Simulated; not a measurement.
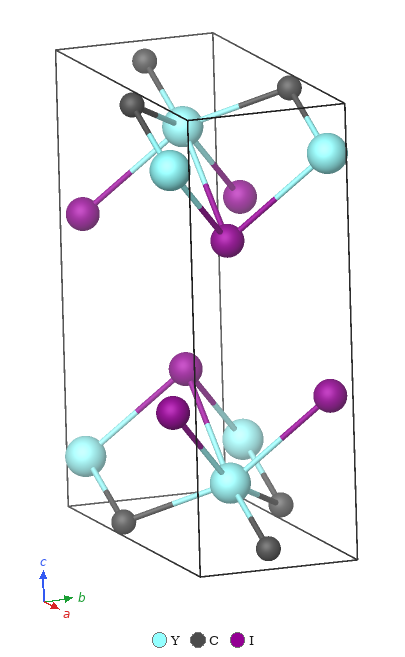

Ball-and-stick representation of a periodic structure, projected slightly off an axis. The edges of the conventional unit cell are marked.

Cell: a = 7.24 Å, b = 3.89 Å, c = 10.47 Å, α = 90.00°, β = 93.80°, γ = 90.00°.

Bonding distances used: C–C up to 1.76 Å, C–Y up to 2.94 Å, I–Y up to 3.89 Å (cut-off distances).

> What ratio of elements does the structure have?

YC I. The cell holds 4 Y, 4 C, 4 I, counting shared atoms by their share.

> To which lattice type does it belong?

Base-centred monoclinic.

> What is the Hermann-Mauguin symbol of the space group?

C2/m (No. 12), with Y on 4i, C on 4i and I on 4i.

> How many neighbours does I have, and of what kind?

Three Y in a trigonal pyramidal arrangement at about 3.1 to 3.2 Å.

> What kind of network do the bonds form?

The bonds build YCI layers parallel to (001).

Starting structure: a structure as deposited in the Crystallography Open Database. Earlier steps of the study may have refined or changed the cell and positions. A calculation with the program used it as input.

Cost: the r2SCAN single point behind this (6 atoms in its input) needed 51 s (wall time) on one thread of AMD EPYC 7R13 (Zen 3), with a peak memory of 1.1 GiB. Command: `dft run input.yaml --threads 1 --pin off --max-ram 29491MiB --backend cpu --events-out ev --progress --plain --runs-dir out`. The host was shared with other jobs. The program was a development build.
